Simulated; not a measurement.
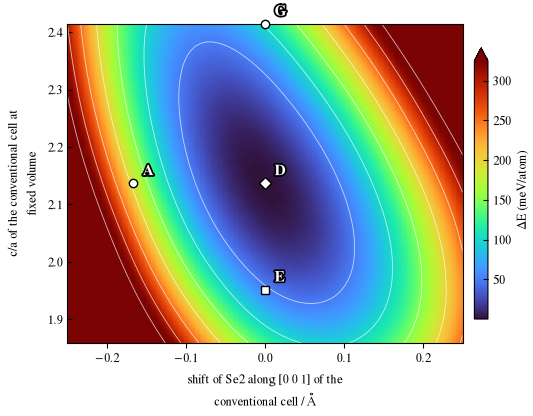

WSe2 (P-6m2, No. 187; 3 atoms in the cell). The energy is mapped over a free internal coordinate and the cell. First axis: shift of Se2 along [0 0 1] of the conventional cell, Cartesian (0 0 1), its symmetry partners moved as symmetry demands (measured in the relaxed cell). Second axis: c/a of the conventional cell at fixed volume. Nothing is relaxed (all other coordinates fixed). Grid: 7 × 7 points. Points are written as (first, second). All energies are given in meV/atom relative to the lowest grid point. The band gap closes in part of the range. Theory: DFT PBE+D3(BJ), scalar-relativistic, plane waves, PAW. Settings: cutoff 420 eV, k-mesh 9×9×4 in the order of the run's cell vectors, gaussian smearing 0.05 eV, no spin polarisation.

In the figure: a smooth colour map with a few white contour lines, one colour for all values above the top of the scale, lettered points. Between grid points the surface is interpolated.

What kind of point is each of A, D: minimum, saddle, maximum or slope?

A: on a slope; D: minimum. (In these two coordinates alone; a stationary point may lie a little off the grid point.)

Rank the lettered points by energy, lowest first.

D (0 meV/atom), E (55 meV/atom), G (103 meV/atom), A (192 meV/atom).

PAW datasets: the set soft_1.

Run time: the run behind this (3 atoms in its input) took 9.8 min of wall time on one thread of Arm Neoverse N1. Command: `dft run input.yaml --threads 1 --pin off --max-ram 2048MiB --backend cpu --events-out ev --progress --plain --runs-dir out`. The host was shared, and the program was a development build.
